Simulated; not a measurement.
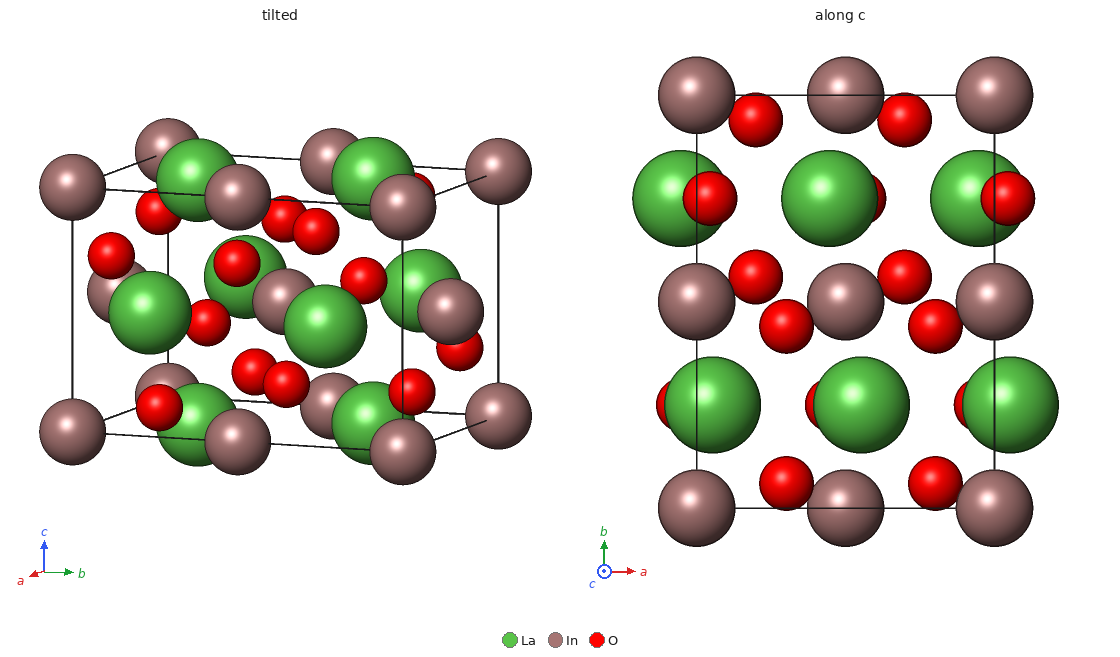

Crystal structure, spheres-only style, seen slightly off an axis and along the c axis. Atoms at the boundary of the conventional unit cell (the box) are drawn once for each face, edge or corner they touch.

LaInO$_{3}$, space group Pnma (No. 62), a = 5.950 Å, b = 8.250 Å, c = 5.735 Å, α = 90.00°, β = 90.00°, γ = 90.00°. The structure was taken from a structure listed in the Materials Project. Earlier steps of the study may have refined or changed the cell and positions. A calculation with the program used it as input.

This one geometry was computed with an electronic-structure code (DFT, plane waves, PAW) at five levels of theory: r2SCAN, PBE, HSE06, PBE0 and PBE with spin-orbit coupling. It was relaxed beforehand with r2SCAN.

Question: Which level gives the highest pressure at this volume, and what does that say about its equilibrium volume?

Answer: Highest: PBE (3.8 GPa) and PBE with spin-orbit coupling (3.7 GPa), which points to the largest equilibrium volume. Lowest, with the smallest volume: HSE06 (-1.1 GPa) and PBE0 (-1.1 GPa). Levels within 0.5 GPa of each other can't be told apart.

Question: How does the band gap change with the level of theory?

Answer: PBE with spin-orbit coupling: a gap of 2.91 eV, direct; PBE: a gap of 2.92 eV, direct; r2SCAN: a gap of 3.50 eV, direct; HSE06: a gap of 4.31 eV, direct; PBE0: a gap of 5.03 eV, direct.

Question: Collect the results in a table.

Answer:
| level | cutoff (eV) | k-mesh of the run's cell | gap (eV) | pressure (GPa) |
| --- | --- | --- | --- | --- |
| r2SCAN | 500 | 4×4×4 | 3.50 | 0.0 |
| PBE | 420 | 4×4×4 | 2.92 | 3.8 |
| HSE06 | 420 | 4×2×4 | 4.31 | -1.1 |
| PBE0 | 420 | 4×2×4 | 5.03 | -1.1 |
| PBE with spin-orbit coupling | 420 | 4×4×4 | 2.91 | 3.7 |

Gaps are taken on the k-mesh, the band path or extra points of each run.

Time and hardware: 5 timed runs behind this (inputs of 20 atoms) took 15 s to 4.5 min of wall time each (median 24 s), on one NVIDIA H100 GPU, with 2 threads of AMD EPYC 7R13 (Zen 3). Of these: r2SCAN single point, 15 s; PBE band structure, 24 s; PBE0 single point, 3.4 min; HSE06 single point, 4.5 min. Each time covers all that its run computed. The hosts were shared, and the program was a development build.
